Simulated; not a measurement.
**A series of single points on ZrBrN**

System: ZrBrN (6 atoms in the cell).
Method: Kohn-Sham DFT of a periodic cell, PBE, built-in PAW, no spin polarisation.

The 6 runs differ only in the geometry, by an even scaling of the cell at fixed fractional positions. The structure derives from a Materials Project entry.

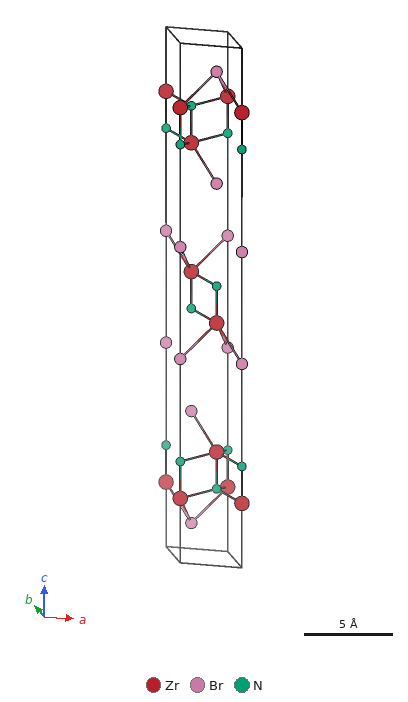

Figure 1. The structure of run 4 (ball-and-stick view of the cell 3 times as large as that of the calculation, set on its symmetry axes, seen slightly off an axis).

**Input of run 4**
```yaml
crystal:
  lattice:
    - [1.8391610963, 1.061840154, 10.2180312156]
    - [-1.8391610963, 1.061840154, 10.2180312156]
    - [0.0, -2.123680308, 10.2180312156]
  atoms:
    - { symbol: Zr, position: [0.12402943, 0.12402943, 0.12402943] }
    - { symbol: Zr, position: [0.87597057, 0.87597057, 0.87597057] }
    - { symbol: Br, position: [0.39237014, 0.39237014, 0.39237014] }
    - { symbol: Br, position: [0.60762986, 0.60762986, 0.60762986] }
    - { symbol: "N", position: [0.19505355, 0.19505355, 0.19505355] }
    - { symbol: "N", position: [0.80494645, 0.80494645, 0.80494645] }
hamiltonian:
  xc: pbe
  pseudopotentials: { kind: paw }
kpoints:
  mp_grid: { grid: [8, 8, 8] }
scf:
  occupations: { method: fermi_dirac, width: 0.05 }
output:
  forces: true
  stress: true
  eigenvalues: true
```

Command:
```bash
dft run input.yaml --threads 2 --pin off --max-ram 5120MiB --backend cpu --events-out ev --progress --plain --runs-dir out
```

Run 2 differs from it as follows:
```diff
-    - [1.8391610963, 1.061840154, 10.2180312156]
-    - [-1.8391610963, 1.061840154, 10.2180312156]
-    - [0.0, -2.123680308, 10.2180312156]
+    - [1.814798478, 1.0477743899, 10.0826771165]
+    - [-1.814798478, 1.0477743899, 10.0826771165]
+    - [0.0, -2.0955487796, 10.0826771165]
```

**Results, with one run withheld**

| run | volume per atom (Å³) | free energy per atom, from the lowest run given (meV) | pressure (GPa) | gap on the mesh (eV) |
| --- | --- | --- | --- | --- |
| 1 | 18.781 | 17.51 | 6.31 | 1.67 |
| 2 | 19.172 | ? | ? | ? |
| 3 | 19.563 | 0.00 | 1.04 | 1.65 |
| 4 | 19.955 | 0.27 | −1.22 | 1.64 |
| 5 | 20.346 | 5.77 | −3.26 | 1.63 |
| 6 | 20.737 | 16.01 | −5.10 | 1.62 |

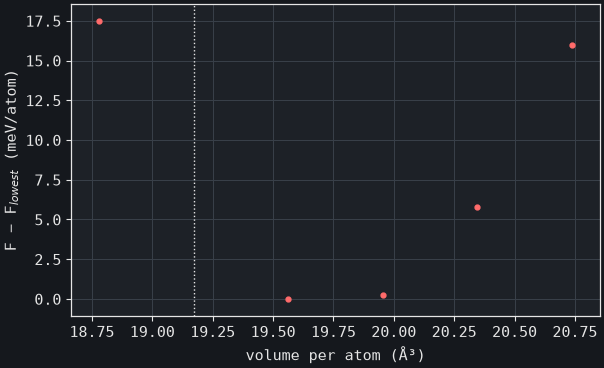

Figure 2. Free energy per atom of the runs given; the dotted line marks run 2.

Fit the runs given and predict run 2.

A cubic polynomial in V^(−2/3) (the Birch–Murnaghan form), fitted to the 5 runs given, misses them by under 0.01 meV per atom. With x = V^(−2/3) − 0.13637 Å⁻², it reads F = −0.31269 − 924.37 x + 8.4563e+05 x² + 4.5307e+05 x³ (meV per atom). At run 2 it gives 5.54 meV per atom, and the run itself gives 5.54. The slope of the fit gives a pressure −dF/dV of 3.54 GPa there, and the run prints 3.54 GPa. The fit has its minimum at 19.739 Å³ per atom, where V d²F/dV² gives 114 GPa. Cell shape and fractional positions are held, so this is the stiffness under even scaling; the relaxed bulk modulus wasn't computed and can be far lower in a crystal of layers, chains or molecules like this one. The gap on the mesh goes, without turning, from 1.67 eV in run 1 to 1.62 eV in run 6; run 2 has 1.66 eV. These are gaps of this functional on this mesh, which can miss the band edges; they aren't the measured gap.

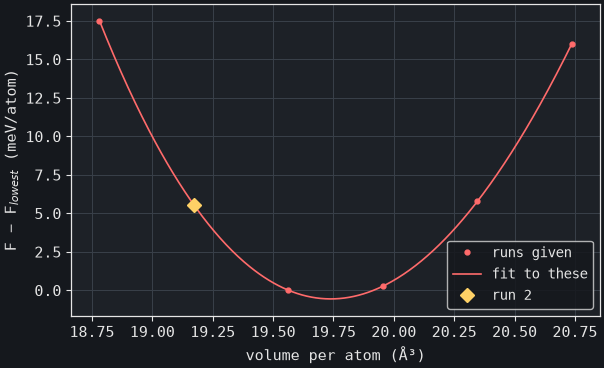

Figure 3. The fit and the withheld run.

**Output, shortened to warnings, some set-up lines, iterations and results (run 2)**
```
Basis set: ecut = 420 eV, 2205 PW (Γ), FFT grids on a1−a3, a2−a3, a3, exchange–correlation on 50×50×144 points (8 copies of the dense FFT grid, shifted against one another)
Symmetry: 12 space group operations
k-points: 65 of 512
Initial density: superposition of atomic densities (neutral atoms: chi_scale 0, normalization atom), corrected by the library's trained network
[...]
SCF iter   1: F=—  HF=-14711.909944 eV  |F-HF|=—  |Δ(HF+E_count)|=         —  Δρ=2.99e-3  dr2=6.71e-3  ethr=1.77e-3  ⟨swp⟩=6.5  Hψ=9362  notcnv=0
SCF iter   2: F=—  HF=-14711.913360 eV  |F-HF|=—  |Δ(HF+E_count)|=   3.42e-3  Δρ=1.55e-3  dr2=1.43e-3  ethr=1.40e-5  ⟨swp⟩=2.6  Hψ=4164  notcnv=0  defer=10
SCF iter   3: F=—  HF=-14711.914452 eV  |F-HF|=—  |Δ(HF+E_count)|=   1.09e-3  Δρ=7.66e-4  dr2=4.18e-4  ethr=2.97e-6  ⟨swp⟩=2.0  Hψ=2628  notcnv=0  defer=7
SCF iter   4: F=—  HF=-14711.914971 eV  |F-HF|=—  |Δ(HF+E_count)|=   5.18e-4  Δρ=1.70e-4  dr2=4.57e-5  ethr=8.70e-7  ⟨swp⟩=2.4  Hψ=3180  notcnv=0  defer=7
SCF iter   5: F=—  HF=-14711.915047 eV  |F-HF|=—  |Δ(HF+E_count)|=   7.68e-5  Δρ=8.62e-5  dr2=1.61e-5  ethr=9.53e-8  ⟨swp⟩=2.9  Hψ=3019  notcnv=0  defer=7
SCF iter   6: F=—  HF=-14711.915051 eV  |F-HF|=—  |Δ(HF+E_count)|=   3.31e-6  Δρ=2.29e-5  dr2=1.05e-6  ethr=3.36e-8  ⟨swp⟩=2.0  Hψ=2628  notcnv=0  defer=7
SCF iter   7: F=-14711.915052 eV  HF=-14711.915052 eV  |F-HF|=1.86e-10  |Δ(HF+E_count)|=   1.18e-6  Δρ=4.18e-6  dr2=4.54e-8  ethr=2.08e-10  ⟨swp⟩=7.6  Hψ=9773  notcnv=0
SCF 1 converged in 7 iterations: F = -14711.915052 eV  dr2 = 4.54e-8
SCF converged after 7 iterations
Free energy (F): -14711.915052 eV
Harris-Foulkes:  -14711.915052 eV  (|F-HF|=1.86e-10)
Internal energy: -14711.915052 eV  (E = F + TS)
E sigma→0 (E₀):  -14711.915052 eV
Fermi energy:    8.844383 eV
--- Per-component energies (eV) ---
  E_band       = -294.994075
  E_kinetic    = 1201.102395
  E_local      = -4646.650261  (includes V_loc(G=0)·N_el)
  E_nonlocal   = 387.067419
  E_hartree    = 1865.382012
  E_xc         = -976.979316
  E_vxc        = -747.661358  (∫ρ·V_xc dr)
  E_paw        = -10654.029835  (= ΣΔE_a)
  E_vpaw       = -219.606437  (= ΣTr[D̂ρ^β])
  E_aug_tail   = 0.000249  (compensation charges beyond the density's cutoff)
  E_ewald      = -1887.807715
  E_smearing   = -0.000000  (= −TS)
  E_closure    = -0.000000  (closes the sum)
  Σ components = -14711.915052   (vs F -14711.915052, Δ=0.00e0)
--- Forces (eV/Å), atoms counted from 1 ---
  atom   1  Zr     0.00000000    -0.00000000    -0.15347367
  atom   2  Zr     0.00000000     0.00000000     0.15347367
  atom   3  Br     0.00000000    -0.00000000    -0.22259914
  atom   4  Br     0.00000000     0.00000000     0.22259914
  atom   5  N      0.00000000     0.00000000     0.10106313
  atom   6  N      0.00000000    -0.00000000    -0.10106313
  max |Σ_I F_I| component: 1.39e-17 eV/Å
--- Stress (GPa, compression-positive) ---
        3.535923       0.000000       0.000000
        0.000000       3.535923       0.000000
       -0.000000       0.000000       3.544757
  P = ⅓ Tr σ = 3.5389 GPa (35.389 kbar)
```

Run times: 6 timed runs behind this (PBE single point; inputs of 6 atoms) took 5.2 to 5.9 s of wall time each (median 5.5 s), on 2 threads of Arm Neoverse V2. The hosts were shared with other jobs. The program was a development build.
